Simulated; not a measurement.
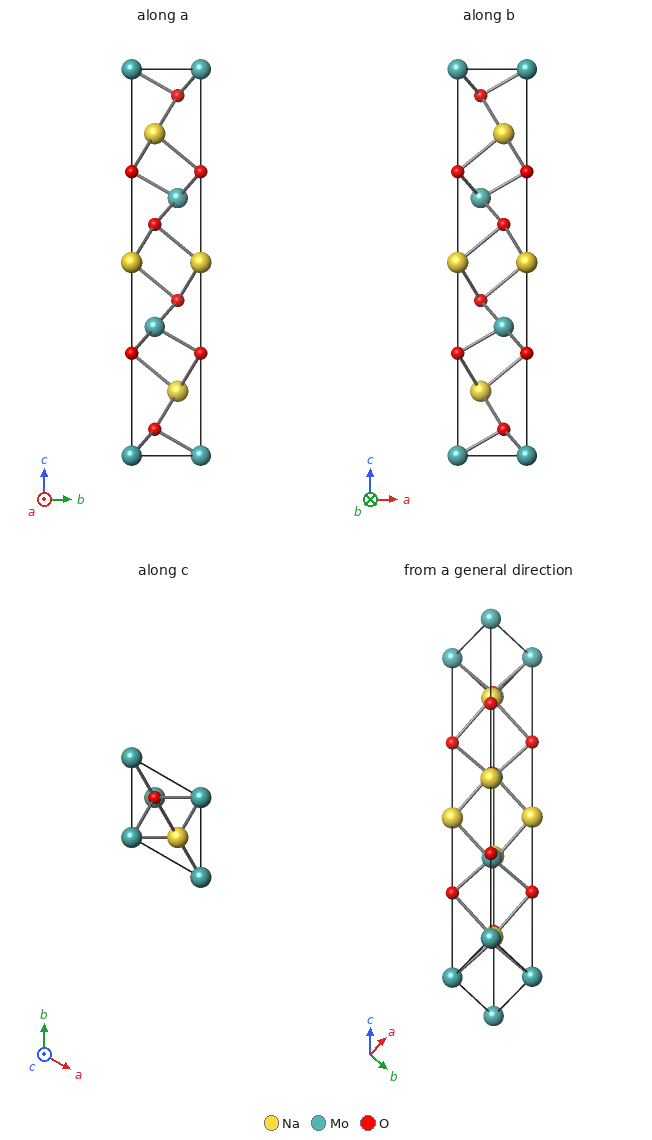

The image is a ball-and-stick drawing of a crystal, viewed along the a axis, along the b axis, along the c axis and from a general direction. Atoms at the boundary of the conventional unit cell (the box) are drawn once for each face, edge or corner they touch.

Contacts drawn as bonds: Mo–O up to 2.67 Å, Na–O up to 3.01 Å (cut-off distances).

The composition is NaMoO$_{2}$.

**Which prototype does it follow?**

Α-NaFeO₂ type.

**What is the topology of the bonding, in broad terms?**

With all bonds counted the structure is a three-dimensional framework. Leaving out the bonds to Na, what remains is MoO2 layers parallel to (001).

Starting structure: a structure listed in the Materials Project. Earlier steps of the study may have refined or changed the cell and positions. An electronic-structure calculation with the program was run on it.

At this level of theory the cell isn't at rest (compressed, at 14 GPa and force components up to 0.7 eV/Å), so its distances can differ from those at equilibrium, the more so the softer the solid.

Run time: the PBE+U single point behind this (4 atoms in its input) needed 29 s (wall time) on one thread of Arm Neoverse V2, with a peak memory of 0.66 GiB. Launch command: `dft run input.yaml --threads 1 --pin off --max-ram 2560MiB --backend cpu --events-out ev --progress --plain --runs-dir out`. The host was shared with other jobs. The program was a development build.
